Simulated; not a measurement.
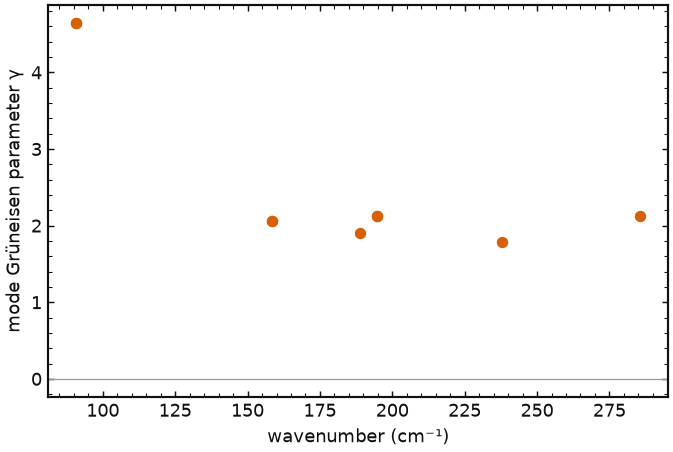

The picture above shows the mode Grüneisen parameters against frequency for Al₃Cu, space group P4/mmm (No. 123).

The given structure:
```xyz
4
Lattice="2.8096 0.0000 0.0000 0.0000 2.8096 0.0000 0.0000 0.0000 7.6446" Properties=species:S:1:pos:R:3 pbc="T T T"
Al    0.0000    0.0000    3.8223
Al    1.4048    1.4048    1.7083
Al    1.4048    1.4048    5.9363
Cu    0.0000    0.0000    0.0000
```

Method: mode Grüneisen parameters, minus d ln(frequency) over d ln(volume), from cells at 0.98 and 1.02 times the rest volume with shape and atoms relaxed, modes matched by rank; plane waves with PAW datasets, Γ-centred k mesh. Level: PBE, no spin polarisation.

| setting | value |
| --- | --- |
| wave cutoff | 420 eV |
| k mesh | 16×16×6 |
| occupations | Fermi–Dirac |
| smearing width | 0.15 eV |
| phonon method | linear response |
| q mesh | 1×1×1 |

What range do the mode Grüneisen parameters cover, and does any mode soften under pressure?

They run from 1.78 to 4.65; none is negative, so every mode shown stiffens under compression.

Caveats: metal sensitive to the k mesh.

Wall times: PBE fixed-volume relaxation (2 runs, 4 atoms), 18 s each; PBE cell relaxation (4 atoms), 33 s; PBE phonon run (3 runs), 81 s to 2.1 min each. They ran on one thread of AMD EPYC 9R45 (Zen 5) or Intel Xeon 6975P-C (Granite Rapids). The times give a sense of scale, and aren't a controlled comparison. The hosts were shared, and the program was a development build.
